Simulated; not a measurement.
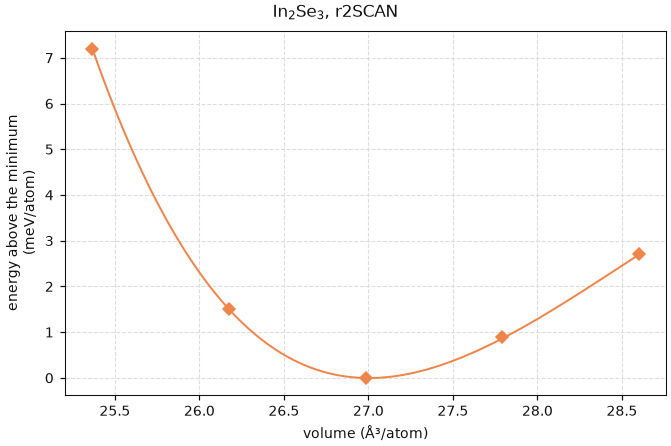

The figure shows the energy above the minimum against volume for In₂Se₃, space group P-1 (No. 2).

Cell as given: a = 3.973 Å, b = 3.973 Å, c = 9.867 Å, α = 89.84°, β = 89.92°, γ = 60.02°; 5 atoms.

Calculation: third-order Birch-Murnaghan fit to density functional energies at scaled volumes of the given relaxed cell, shape and atoms relaxed at each volume (as far as symmetry leaves them free); energies count from the fitted minimum; plane waves with PAW datasets, Γ-centred k mesh. Level: r2SCAN, no spin polarisation.

```csv
setting,value
wave cutoff,500 eV
k mesh,10×10×4
occupations,Gaussian
smearing width,0.02 eV
```

Tabulate the plotted points.

| volume (Å³/atom) | energy above the minimum (meV/atom) |
| --- | --- |
| 25.364 | 7.2 |
| 26.173 | 1.5 |
| 26.983 | 0.0 |
| 27.792 | 0.9 |
| 28.602 | 2.7 |

Keep in mind: a crossing between the sampled k points may be missed; pressure derivative unusual.

Wall times with 5 atoms in the input, where recorded: r2SCAN cell relaxation, 2.9 min; r2SCAN fixed-volume relaxation (4 runs), 2.6 to 4.2 min each. They ran on one thread of AMD EPYC 9R45 (Zen 5). This isn't a like-for-like benchmark. The hosts were shared with other jobs. The program was a development build.
